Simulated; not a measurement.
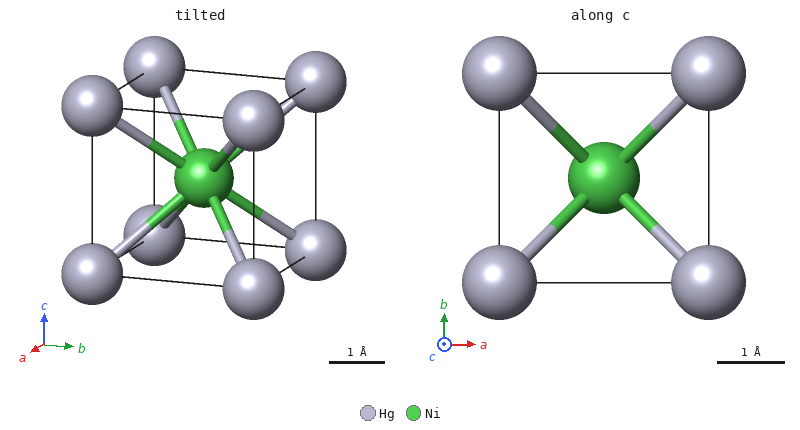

Ball-and-stick representation of a periodic structure, projected slightly off an axis and along the c axis. The edges of the unit cell are marked. Cell: a = 3.15 Å, b = 3.15 Å, c = 3.16 Å, α = 90.00°, β = 90.00°, γ = 90.00°.

The cell started as a structure as deposited in the Crystallography Open Database. Earlier steps of the study may have refined or changed the cell and positions. It went into a calculation with the program.

Question: Give a description of the structure.

Answer: The material is NiHg. Within 0.01 Å the space group is Pm-3m (No. 221), primitive cubic: caesium chloride (CsCl, B2) type. With Z = 1, the cell contains 1 Ni, 1 Hg. About every Hg there are eight Ni in a cubic arrangement at about 2.7 Å. Around each Ni lie eight Hg in a cubic arrangement at about 2.7 Å. The bonds build a three-dimensional framework.

Computational set-up: unnamed code, DFT PBE, scalar-relativistic, plane waves, PAW, a kinetic-energy cutoff of 420 eV, a 14×14×14 sampling of the Brillouin zone, Gaussian smearing of 0.1 eV, no spin polarisation (a spin-restricted run, not always the ground state).

Question: Is the electronic structure metallic or gapped?

Answer: No gap: in this calculation bands cross the Fermi level.

Question: State the Bader charges by element.

Answer: Ni +0.16 e; Hg -0.16 e.

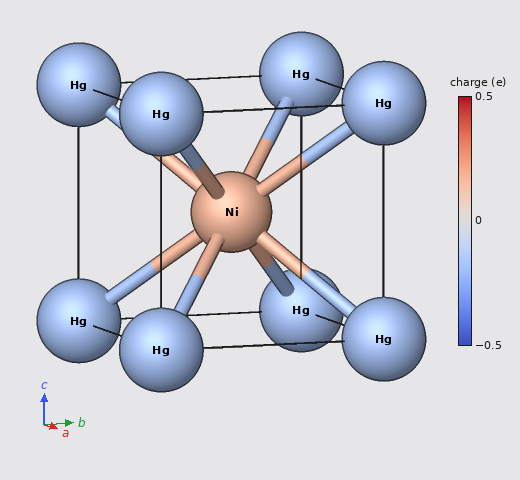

The atoms coloured by those charges. The run's cell of 2 atoms is drawn, so axes and origin can differ from the first picture.

Question: Does this geometry sit at a stationary point of the energy?

Answer: Yes. All forces vanish to within 0.01 eV/Å. The pressure is 0.0 GPa, close to zero.

Run time: the PBE single point behind this (2 atoms in its input) needed 46 s of wall time on one thread of Arm Neoverse V1. Launch command: `dft run input.yaml --threads 1 --pin off --max-ram 2560MiB --backend cpu --events-out ev --progress --plain --runs-dir out`. The host was shared with other jobs. The program was a development build.
